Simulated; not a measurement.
LaAlGe

Input

```
crystal:
  lattice:
    - [-2.17520249, 2.17520249, 7.43863065]
    - [2.17520249, -2.17520249, 7.43863065]
    - [2.17520249, 2.17520249, -7.43863065]
  atoms:
    - { symbol: La, position: [0.75, 0.75, 0.0] }
    - { symbol: La, position: [0.5, 0.0, 0.5] }
    - { symbol: Al, position: [0.3323, 0.3323, 0.0] }
    - { symbol: Al, position: [0.0823, 0.5823, 0.5] }
    - { symbol: Ge, position: [0.166, 0.166, 0.0] }
    - { symbol: Ge, position: [0.916, 0.416, 0.5] }
basis:
  ecutwfc: 420
kpoints:
  mp_grid: { grid: [10, 10, 10] }
hamiltonian:
  xc: pbe
scf:
  occupations: { method: gaussian, width: 0.05 }
output:
  forces: true
  stress: true
  eigenvalues: true
  write_density: true
  write_potential: true
  elf: true
  volumetric_format: npy
relax:
  adjacent_minimum: "off"
  f_tol: 0.005
  max_steps: 80
  cell: { stress_tol: 0.05 }
```

Command:

```sh
dft run input.yaml --threads 8 --pin off --max-ram 14336MiB --backend cpu --events-out ev --progress --plain --runs-dir out
```

Below, planes, directions and counts refer to the conventional cell (a = 4.37 Å, b = 4.37 Å, c = 14.85 Å, α = 90.00°, β = 90.00°, γ = 90.00°).

The fields are those of the run's last geometry, not of the input's.

Space group I4₁md.

Method: DFT PBE, scalar-relativistic, plane waves, PAW.

Core electrons are frozen (PAW), and the valence fields are smoothed inside the atomic spheres.

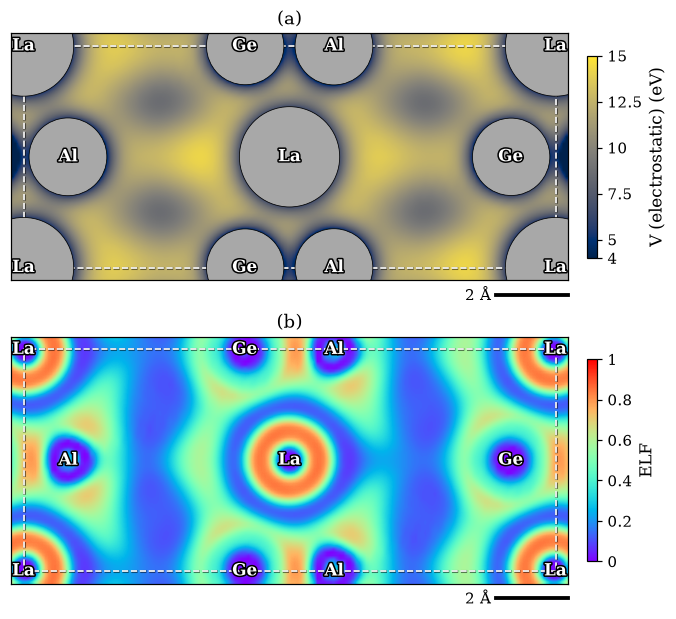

Figure 1. (a) electrostatic potential energy of an electron; (b) ELF on the (110) plane of the conventional cell. Grey discs cover the atomic cores in the potential map.

Question: What do the fields say about this system?

Answer: Atoms in the plane: La, Al and Ge. Al–Ge (2.48 Å): the ELF peaks at about 0.80 between the atoms. La–Ge (3.33 Å): the ELF peaks at about 0.55 in the valence shell of Ge, 1.2 Å from its nucleus, and drops to about 0.15 between the two atoms: no shared electron pair shows on this line. The features right at La lie inside the PAW spheres, where the map follows smoothed inner orbitals and isn't to be read closely. Outside the cores the potential energy rises away from the atoms and is highest about 2.2 Å from the nearest atoms; its zero is arbitrary.

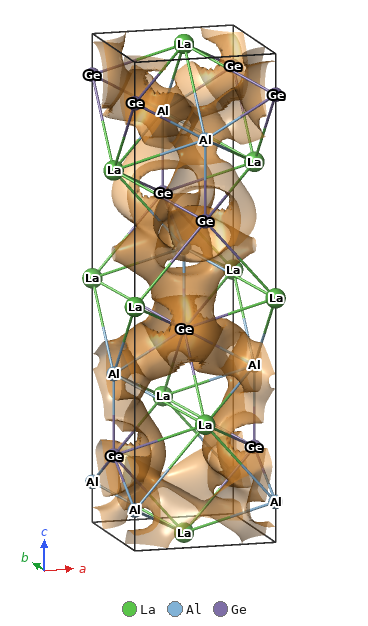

Figure 2. Isosurface of the electron localisation function at 0.55 (orange), seen slightly off an axis. Only the valence region is drawn (cores and ρ < 0.01 e/Å³ removed). Sticks mark near contacts.

Question: Describe the localisation domains.

Answer: At this value the surface marks out one network that runs through the whole crystal, counted in one cell of 12 atoms. Any copies at cell faces, edges or corners count once. Profiles from the grid: La–Al (3.30 Å): the ELF peaks at about 0.55 in the valence shell of Al, 1.1 Å from its nucleus, and drops to about 0.15 between the two atoms; no shared electron pair shows on this line.

Question: Metal or insulator at this level of theory?

Answer: It has no gap at the Fermi level in this calculation.

Timing: the PBE cell relaxation behind this (6 atoms in its input) needed 32 s (wall time) on 8 threads of Intel Xeon Platinum 8259CL (Skylake/Cascade Lake), with a peak memory of 0.95 GiB. The host was shared with other jobs. The program was a development build.
